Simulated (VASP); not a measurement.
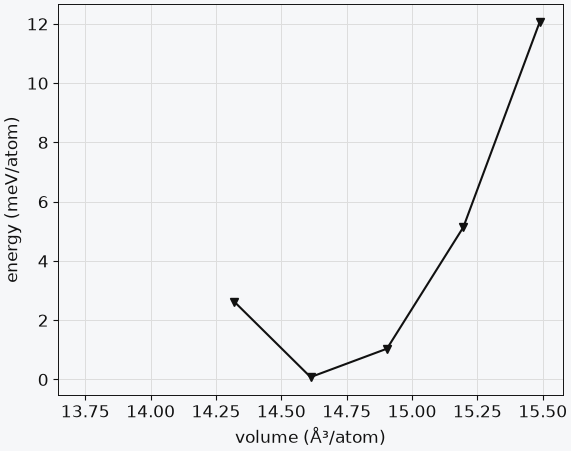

The figure shows the energy against volume for Si, space group Cmce (No. 64).

Cell as given: a = 5.078 Å, b = 5.078 Å, c = 5.183 Å, α = 90.00°, β = 90.00°, γ = 61.00°; 8 atoms.

Computed with VASP 6.6.1: plane-wave DFT, no spin polarisation; energies at scaled volumes of the given cell, shape and fractions fixed, counted from the fit's minimum, third-order Birch-Murnaghan fit. Level: PBE.

k mesh 6×6×5; occupations Fermi–Dirac; smearing width 0.05 eV; potentials VASP PAW PBE potentials, recommended; wave cutoff 520 eV.

The points at volume 13.73 Å³/atom and 14.03 Å³/atom are left out of the plot. What values does the calculation give there?

```csv
volume (Å³/atom),energy (meV/atom)
13.73,19.98
14.03,9.10
```

Caveats: the atomic fractions, and in a volume scan the shape, are frozen while scaling, which makes layered, chain and framework solids too stiff.

Timing: 7 timed runs behind this (inputs of 8 atoms) needed 62 s to 7.6 min of wall time each (median 65 s), on one MPI rank of Intel Xeon 6975P-C (Granite Rapids). The hosts were shared, so the times are rough.
